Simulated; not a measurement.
SnAs: several calculations on one system

### Vibrations

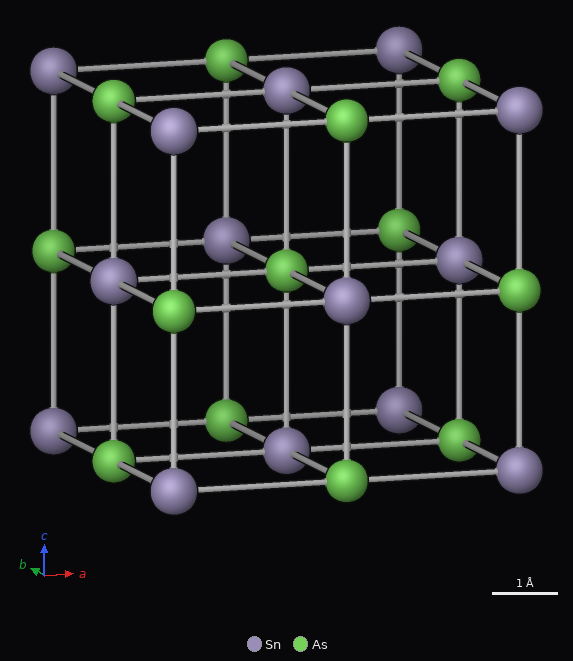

Lattice vibrations of crystalline SnAs at 0.98 times its rest volume, at the zone centre. A ball-and-stick model of the conventional cell (4 times the calculation's cell), seen slightly off an axis. Lengths and directions refer to the drawn axes.

Method: DFT PBEsol, scalar-relativistic, plane waves, PAW.

The input:
```yaml
crystal:
  lattice:
    - [0.0, 2.8384920697, 2.8384920697]
    - [2.8384920697, 0.0, 2.8384920697]
    - [2.8384920697, 2.8384920697, 0.0]
  atoms:
    - { symbol: Sn, position: [0.0, 0.0, 0.0] }
    - { symbol: As, position: [0.5, 0.5, 0.5] }
basis:
  ecutwfc: 420
kpoints:
  mp_grid: { grid: [12, 12, 12] }
hamiltonian:
  xc: pbesol
scf:
  occupations: { method: fermi_dirac, width: 0.15 }
output:
  eigenvalues: true
phonons:
  method: dfpt
  eigenvectors: true
```

Launched with:
```bash
dft run input.yaml --threads 1 --pin off --max-ram 3072MiB --backend cpu --events-out ev --progress --plain --runs-dir out
```

The frequencies depend somewhat on the k-mesh and the smearing.

Give the spectrum at this point.

Answer. The calculation's cell holds 2 atoms, so there are 3 optical modes, in 1 level. The optical modes span T₁u. No level is unstable.

```tsv
level	symmetry	frequency (cm⁻¹)	activity
1	T₁u	103	infrared-active
```

The crystal is a metal, so free carriers screen the infrared response.

The modes drawn as arrows (one member of each degenerate set):

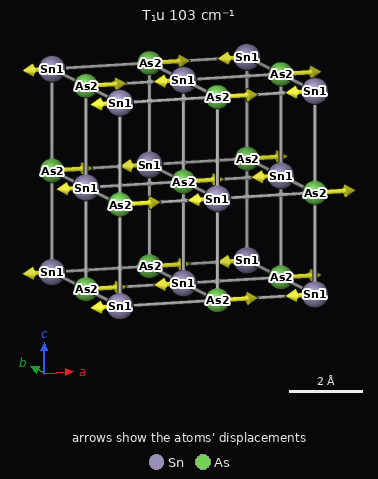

### Vibrations

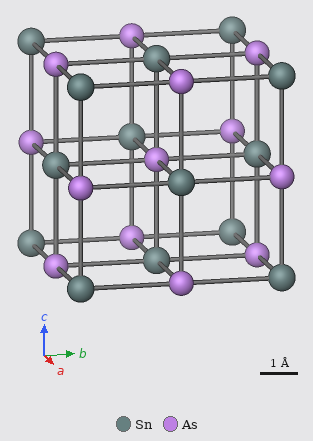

Lattice vibrations of crystalline SnAs at 1.02 times its rest volume, space group Fm-3m (No. 225), at the zone centre. Style: ball-and-stick. Shown: the conventional cell (4 times the calculation's cell), slightly off an axis. Lengths and directions refer to the drawn axes.

The calculation used DFT PBEsol, scalar-relativistic, plane waves, PAW.

Input
```yaml
crystal:
  lattice:
    - [0.0, 2.8765971814, 2.8765971814]
    - [2.8765971814, 0.0, 2.8765971814]
    - [2.8765971814, 2.8765971814, 0.0]
  atoms:
    - { symbol: Sn, position: [0.0, 0.0, 0.0] }
    - { symbol: As, position: [0.5, 0.5, 0.5] }
basis:
  ecutwfc: 420
kpoints:
  mp_grid: { grid: [12, 12, 12] }
hamiltonian:
  xc: pbesol
scf:
  occupations: { method: fermi_dirac, width: 0.15 }
output:
  eigenvalues: true
phonons:
  method: dfpt
  eigenvectors: true
```

Launched with:
```bash
dft run input.yaml --threads 1 --pin off --max-ram 3072MiB --backend cpu --events-out ev --progress --plain --runs-dir out
```

The frequencies depend somewhat on the k-mesh and the smearing.

**Give the spectrum at this point.**

The calculation's cell holds 2 atoms, so there are 3 optical modes, in 1 level. The optical modes span T₁u. No level is unstable.

```
level  symmetry  frequency (cm⁻¹)         activity
    1       T₁u                84  infrared-active
```

The crystal is a metal, so free carriers screen the infrared response.

The modes drawn as arrows (one member of each degenerate set):

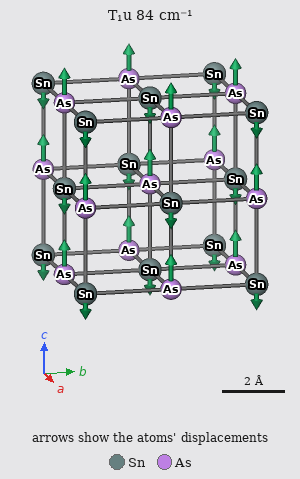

### One mode

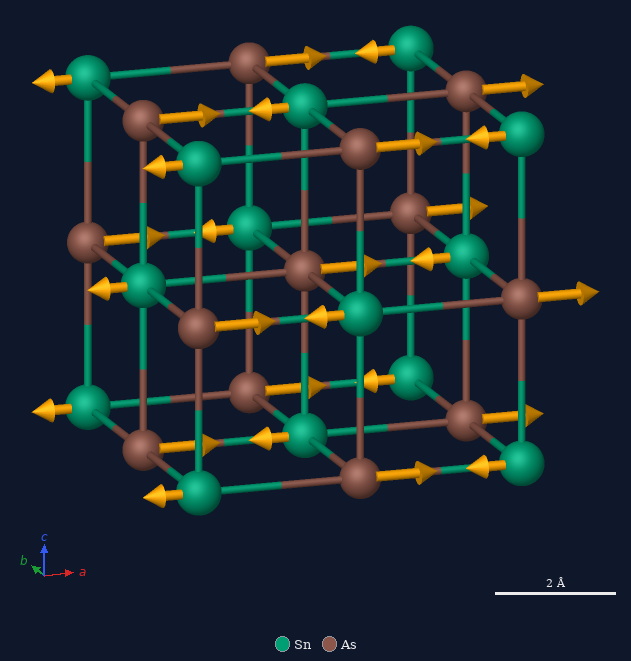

One vibrational mode of a crystal of SnAs at the zone centre. The orange arrows give the relative displacements of the atoms. A ball-and-stick model of the conventional cell (4 times the calculation's cell), seen slightly off an axis. Lengths and directions refer to the drawn axes.

Computed with DFT PBEsol, scalar-relativistic, plane waves, PAW.

Input file:
```yaml
crystal:
  lattice:
    - [0.0, 2.857671652, 2.857671652]
    - [2.857671652, 0.0, 2.857671652]
    - [2.857671652, 2.857671652, 0.0]
  atoms:
    - { symbol: Sn, position: [0.0, 0.0, 0.0] }
    - { symbol: As, position: [0.5, 0.5, 0.5] }
basis:
  ecutwfc: 420
kpoints:
  mp_grid: { grid: [12, 12, 12] }
hamiltonian:
  xc: pbesol
scf:
  occupations: { method: fermi_dirac, width: 0.15 }
output:
  eigenvalues: true
phonons:
  method: dfpt
  eigenvectors: true
```

Command:
```bash
dft run input.yaml --threads 1 --pin off --max-ram 3072MiB --backend cpu --events-out ev --progress --plain --runs-dir out
```

The frequencies depend somewhat on the k-mesh and the smearing.

Give the symmetry, activity and frequency of this mode.

This is the T₁u mode (triply degenerate; one member of the set is drawn) at 94 cm⁻¹, the only optical level, infrared-active by symmetry. The As sublattice moves against the Sn sublattice, along a; it stretches the shortest As–Sn bonds (2.86 Å); the kinetic energy is shared as As 61 %, Sn 39 %. The crystal is a metal, so free carriers screen the infrared response.

### Softest mode

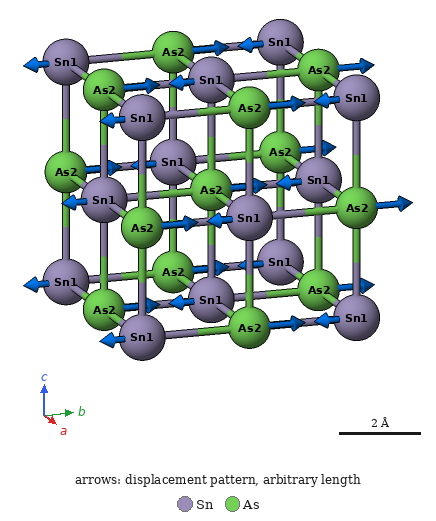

The lowest optical mode of solid SnAs relaxed at 3 GPa, space group Fm-3m (No. 225), at the zone centre. The blue arrows are the displacements of the atoms (eigenvector over the root of the mass), of arbitrary overall length and sign. The picture is a ball-and-stick view of the conventional cell (4 times the calculation's cell), seen slightly off an axis. Lengths and directions refer to the drawn axes.

Method: DFT PBEsol, scalar-relativistic, plane waves, PAW.

The input:
```yaml
crystal:
  lattice:
    - [0.0, 2.8219118129, 2.8219118129]
    - [2.8219118129, 0.0, 2.8219118129]
    - [2.8219118129, 2.8219118129, 0.0]
  atoms:
    - { symbol: Sn, position: [0.0, 0.0, 0.0] }
    - { symbol: As, position: [0.5, 0.5, 0.5] }
basis:
  ecutwfc: 420
kpoints:
  mp_grid: { grid: [14, 14, 14] }
hamiltonian:
  xc: pbesol
scf:
  occupations: { method: fermi_dirac, width: 0.15 }
output:
  eigenvalues: true
phonons:
  method: dfpt
  eigenvectors: true
```

Run as
```bash
dft run input.yaml --threads 1 --pin off --max-ram 3072MiB --backend cpu --events-out ev --progress --plain --runs-dir out
```

The frequencies depend somewhat on the k-mesh and the smearing.

Q: Is the structure stable against all modes at this point?

A: Yes: this softest mode has a real frequency, and so have all others here. That speaks for this wave vector alone: the rest of the zone wasn't checked in this run. This is the T₁u mode (triply degenerate; one member of the set is drawn) at 113 cm⁻¹, the only optical level, infrared-active by symmetry. The As sublattice moves against the Sn sublattice, along b; it stretches the shortest As–Sn bonds (2.82 Å); the kinetic energy is shared as As 61 %, Sn 39 %. The crystal is a metal, so free carriers screen the infrared response.

Timing: 4 timed runs behind this (PBEsol phonon) took 37 to 54 s of wall time each, on one thread of Arm Neoverse V1 or Arm Neoverse V2. The hosts were shared, so the times are rough. The program was a development build.
